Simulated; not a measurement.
SiO2: coordinates from a relaxation with the program, DFT, PBEsol, plane waves, PAW.

```
Si O
1.0
     4.98815    0.00000    0.00000
     2.49120    4.42119    0.00000
     0.00149   -0.00039    8.31615
Si O
4 8
Direct
  0.74567 0.67095 0.06059
  0.25945 0.32627 0.56062
  0.41729 0.32773 0.93517
  0.58779 0.66948 0.43514
  0.54279 0.56595 0.95392
  0.46273 0.43090 0.45401
  0.68020 0.99958 0.99812
  0.89614 0.56420 0.54123
  0.34691 0.30962 0.74793
  0.32497 0.99745 0.49842
  0.10915 0.43305 0.04159
  0.65725 0.68823 0.24781
```

Bonds are taken as O–Si below 1.8 Å; no other contact counts. Atoms with one bond or none are removed and atoms with two bonds are replaced by edges, until no such atom is left.

Derive the underlying net.

The result is a uninodal 4-connected, three-periodic net: Si is a 4-connected node. O becomes part of the edges. It is the lon net, known from lonsdaleite, wurtzite and tridymite. It is a single net, without interpenetration.

```tsv
node	links	point symbol	coordination sequence
Si	4	6⁶	4 12 25 44 67
```

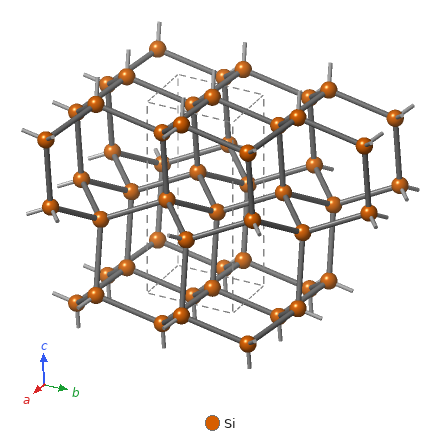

Nodes are coloured by topological kind. Edges to nodes outside the piece are drawn as stubs.

The PBEsol relaxation behind this (12 atoms in its input) took 6.3 s on one NVIDIA H100 GPU, with 2 threads of AMD EPYC 7R13 (Zen 3). The host was shared, and the program was a development build.
